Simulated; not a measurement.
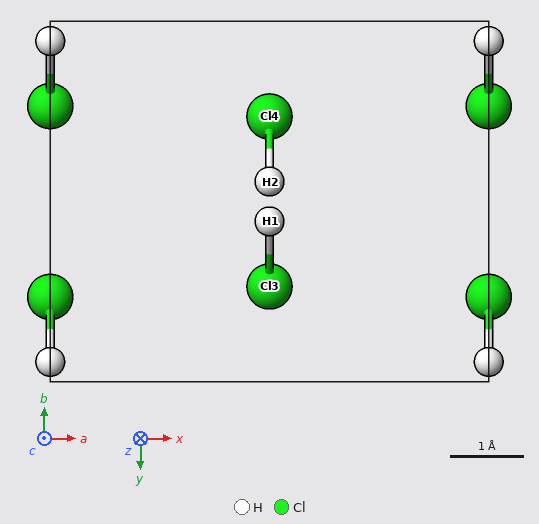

A scan of crystalline HCl (Cmc2_1): the cell is strained along x and oppositely along y, with the atoms kept at their fractional coordinates. x, y and z are the Cartesian axes of the input. The picture shows the reference cell. Style: ball-and-stick. Shown: the conventional cell (2 times the calculation's cell), along the c axis. Lengths and directions refer to the drawn axes.

The calculation used an electronic-structure code, DFT PBE+D3(BJ), scalar-relativistic, plane waves, PAW. Set-up: plane-wave cutoff 420 eV; k-point mesh 6 × 6 × 6; occupations gaussian; smearing width 0.05 eV; no spin polarisation. Energies (free energies at the smearing named) are counted from the relaxed crystal.

```xyz
4
Lattice="3.0397 -2.5008 0.0000 3.0397 2.5008 0.0000 0.0000 0.0000 5.0936" Properties=species:S:1:pos:R:3 pbc="T T T"
H     3.0397   -2.2245    4.1772
H     3.0397    2.2245    1.6304
Cl    3.0397   -1.3227    0.0505
Cl    3.0397    1.3227    2.5973
```

Q: Give the energy at each point (the strain: −0.040, −0.030, −0.020, −0.010, 0.000, 0.010, 0.020, 0.030, 0.035, 0.040).

A:
```csv
strain,energy change (meV/atom)
−0.040,5.79
−0.030,3.30
−0.020,1.49
−0.010,0.39
0.000,0.00
0.010,0.33
0.020,1.39
0.030,3.19
0.035,4.37
0.040,5.74
```

Of the computed points the lowest is at the strain 0.00, 0.00 meV/atom. At the ends of the scan the energy is 5.79 meV/atom (−0.04) and 5.74 meV/atom (0.04). The curvature at zero strain, (1/V) d²E/dε², is about 60 GPa; it is C₁₁ + C₂₂ − 2C₁₂ with clamped ions. The distortion keeps the space group Cmc2_1. At the strain −0.04 the cell of the drawing goes a 6.079 → 5.836 Å, b 5.002 → 5.202 Å.

As a plot:

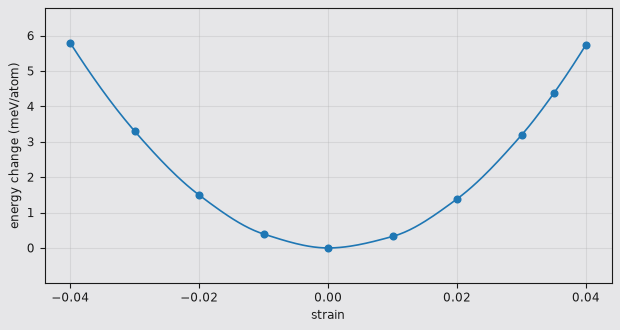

Time and hardware: 9 of the runs behind this (PBE+D3(BJ) single point; inputs of 4 atoms) took 5.1 to 5.2 s of wall time each (median 5.1 s), on one thread (processor not recorded). The program was a development build.
